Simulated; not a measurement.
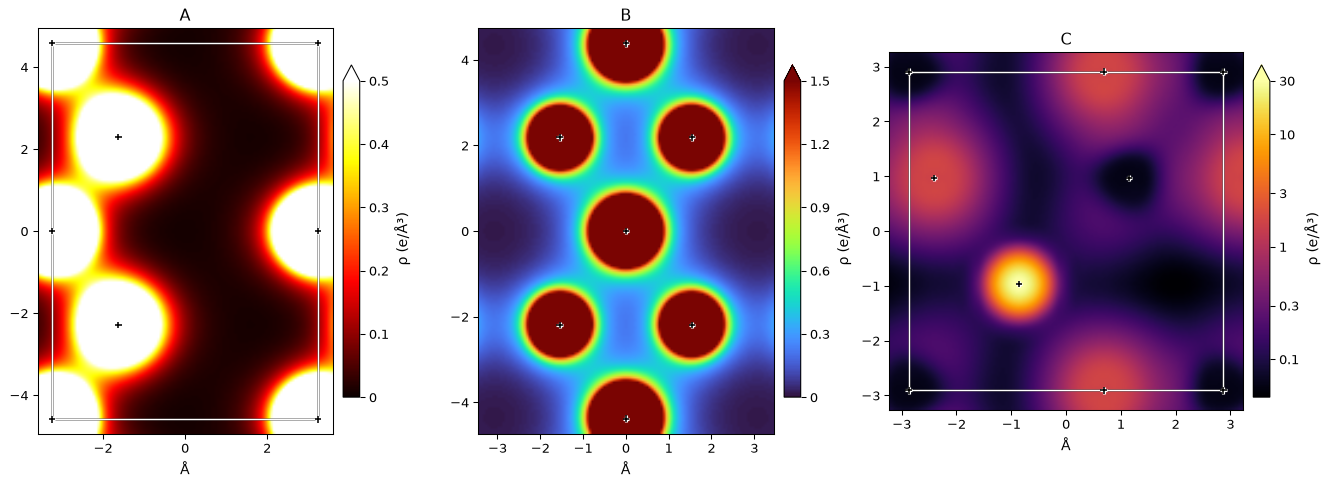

The valence electron density of 3 systems, each on a plane through atoms (crosses mark nuclei in the plane).

These are results of an electronic-structure code, Kohn-Sham DFT of a periodic cell, r2SCAN, built-in PAW, not measurements.

System 1: Sn₂Pt, the (110) plane of the conventional cell. Space group Fm-3m; computed pressure about 20 GPa in this cell.

```
Pt Sn
1.0
     6.19806    0.00000    0.00000
     0.00000    6.19806    0.00000
     0.00000    0.00000    6.19806
Pt Sn
4 8
Direct
  0.00000 0.00000 0.00000
  0.50000 0.50000 0.00000
  0.50000 0.00000 0.50000
  0.00000 0.50000 0.50000
  0.75000 0.25000 0.25000
  0.25000 0.75000 0.25000
  0.25000 0.25000 0.75000
  0.75000 0.75000 0.75000
  0.25000 0.25000 0.25000
  0.75000 0.75000 0.25000
  0.75000 0.25000 0.75000
  0.25000 0.75000 0.75000
```

System 2: TePt, the (101) plane of the conventional cell. Space group F-43m; a generated structure, not necessarily the stable one; built by placing these elements on a known structure type; computed pressure about −12 GPa in this cell.

```
Pt Te
1.0
     6.49009    0.00000    0.00000
     0.00000    0.00000   -6.49009
     0.00000    6.49009    0.00000
Pt Te
4 4
Direct
  0.50000 0.50000 0.00000
  0.00000 0.50000 0.50000
  0.00000 0.00000 0.00000
  0.50000 0.00000 0.50000
  0.25000 0.75000 0.25000
  0.75000 0.75000 0.75000
  0.75000 0.25000 0.25000
  0.25000 0.25000 0.75000
```

System 3: MgAl₂C₂, the (110) plane of the conventional cell. Space group P-3m1; computed pressure about 2 GPa in this cell.

> Match each panel to its system.

Panel A is system 2, TePt: the plane holds Pt and Te. Te–Pt (2.81 Å): ρ at the midpoint is about 0.39 e/Å³. Panel B is system 1, Sn₂Pt: the plane holds Pt and Sn. Sn–Pt (2.68 Å): the density is about 0.44 e/Å³ at the midpoint. Panel C is system 3, MgAl₂C₂: the plane holds Al, Mg and C. Al–C (1.99 Å): ρ at the midpoint is about 0.6 e/Å³.

Wall-clock times: r2SCAN band structure (2 atoms), 21 s; r2SCAN cell relaxation (2 runs, 3 to 5 atoms), 20 to 30 s each. They ran on 2 threads of Arm Neoverse V1. Launch command: `dft run input.yaml --threads 2 --pin off --max-ram 5632MiB --backend cpu --events-out ev --progress --plain --runs-dir out`. The times give a sense of scale, and aren't a controlled comparison. The hosts were shared, and the program was a development build.
